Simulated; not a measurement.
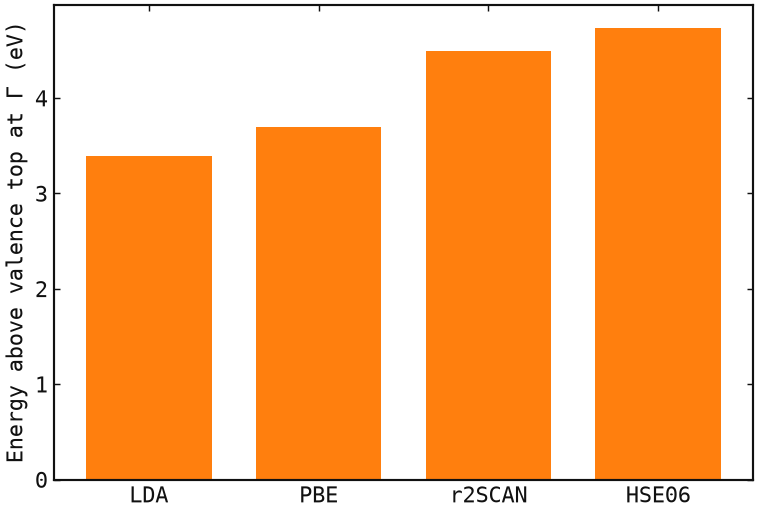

Lowest conduction level at Γ, counted from the valence-band top at Γ, by several methods on one cell of rocksalt NaI, space group Fm-3m, 2 atoms in the primitive cell, volume scaled by a factor 0.98; cubic a = 6.429 Å. All runs are without spin-orbit coupling and carry no moments.

| method | program | Γ (eV) |
| --- | --- | --- |
| LDA | LAPW | 3.39 |
| PBE | LAPW | 3.70 |
| r2SCAN | LAPW | 4.49 |
| HSE06 | unnamed code | 4.74 |

> One method is left out: PBE0. Predict its row. It was run as: PBE0, built-in PAW, 4×4×4 k mesh, 420 eV cutoff, Fermi-Dirac smearing of 0.05 eV.

PBE0 keeps the long-range exact exchange that HSE06 screens off, so it lies above HSE06, here by 0.67 eV at Γ. PBE0 gives 5.41 eV at Γ, which is +1.71 eV from PBE at Γ.

> How do the methods rank at Γ?

From low to high: LDA 3.39, PBE 3.70, r2SCAN 4.49, HSE06 4.74, PBE0 5.41 eV.

Settings. LDA: all-electron LAPW, 7×7×7 k mesh, Fermi-Dirac smearing of 0.05 eV. PBE: all-electron LAPW, 7×7×7 k mesh, Fermi-Dirac smearing of 0.05 eV. r2SCAN: all-electron LAPW, 7×7×7 k mesh, Fermi-Dirac smearing of 0.05 eV. HSE06: built-in PAW, 4×4×4 k mesh, 420 eV cutoff, Fermi-Dirac smearing of 0.05 eV.

These are five of the 8 methods that were run on this cell. The runs come from different bases and meshes, which adds differences of its own. Spin-orbit coupling is left out, which matters for I. LDA, GGA and most meta-GGA functionals understate gaps. HSE06 and PBE0: the k mesh is coarse, so the values aren't converged, least of all with exact exchange. HSE06 and PBE0: the PAW data sets were made with another functional.

Wall-clock times with 2 atoms in the input: PBE single point, 2.6 s on one thread; LDA single point, 3.4 s on one thread; r2SCAN single point, 5 s on one thread; PBE0 single point, 6.6 s on one NVIDIA H100 GPU, with 2 threads; HSE06 single point, 6.8 s on one NVIDIA H100 GPU, with 2 threads. They ran on 1 to 2 threads of various AMD EPYC and Intel Xeon processors, plus one NVIDIA H100 GPU for 2 of the runs. Each time covers all that its run computed. The hosts were shared with other jobs. The program was a development build.
